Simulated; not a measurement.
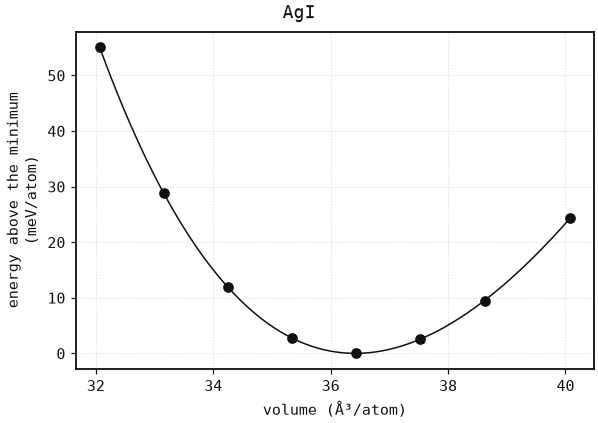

The plot gives the computed energy above the minimum against volume for AgI, space group P6_3mc (No. 186).

The given structure:
```xyz
4
Lattice="4.6859 0.0000 0.0000 -2.3429 4.0581 0.0000 0.0000 0.0000 7.6645" Properties=species:S:1:pos:R:3 pbc="T T T"
Ag    2.3429    1.3527    4.8106
Ag    0.0000    2.7054    0.9784
I     2.3429    1.3527    0.0180
I     0.0000    2.7054    3.8502
```

Computed with an electronic-structure code: third-order Birch-Murnaghan fit to density functional energies at scaled volumes of the given relaxed cell, shape and atoms relaxed at each volume (as far as symmetry leaves them free); energies count from the fitted minimum; plane waves with PAW datasets, Γ-centred k mesh. Level: PBE, no spin polarisation.

- wave cutoff: 420 eV
- k mesh: 6×6×4
- occupations: Gaussian
- smearing width: 0.02 eV

From this curve and the settings, what does the calculation give for the pressure and gap on the k mesh at the same points?

The pressure falls from 4.63 GPa at volume 32.064 Å³/atom to −1.93 GPa at 40.080 Å³/atom, and changes sign near 36.4 Å³/atom. The gap on the k mesh stays open and runs from 1.375 eV at volume 32.064 Å³/atom to 1.374 eV at 40.080 Å³/atom, with its least value, 1.367 eV, at 35.343 Å³/atom.

```json
{"volume (Å³/atom)": "32.064", "pressure (GPa)": "4.63", "gap on the k mesh (eV)": "1.375"}
{"volume (Å³/atom)": "33.157", "pressure (GPa)": "3.12", "gap on the k mesh (eV)": "1.371"}
{"volume (Å³/atom)": "34.250", "pressure (GPa)": "1.87", "gap on the k mesh (eV)": "1.368"}
{"volume (Å³/atom)": "35.343", "pressure (GPa)": "0.84", "gap on the k mesh (eV)": "1.367"}
{"volume (Å³/atom)": "36.436", "pressure (GPa)": "-0.01", "gap on the k mesh (eV)": "1.367"}
{"volume (Å³/atom)": "37.529", "pressure (GPa)": "-0.72", "gap on the k mesh (eV)": "1.368"}
{"volume (Å³/atom)": "38.622", "pressure (GPa)": "-1.30", "gap on the k mesh (eV)": "1.370"}
{"volume (Å³/atom)": "40.080", "pressure (GPa)": "-1.93", "gap on the k mesh (eV)": "1.374"}
```

Wall time of the runs with 4 atoms in the input, where recorded: PBE cell relaxation, 18 s on 4 threads of Arm Neoverse V1; PBE fixed-volume relaxation (7 runs), 20 to 26 s each on one thread of Arm Neoverse V2. Launch command of the longest: `dft run input.yaml --threads 1 --pin off --max-ram 2560MiB --backend cpu --events-out ev --progress --plain --runs-dir out`. This isn't a like-for-like benchmark. The hosts were shared, and the program was a development build.
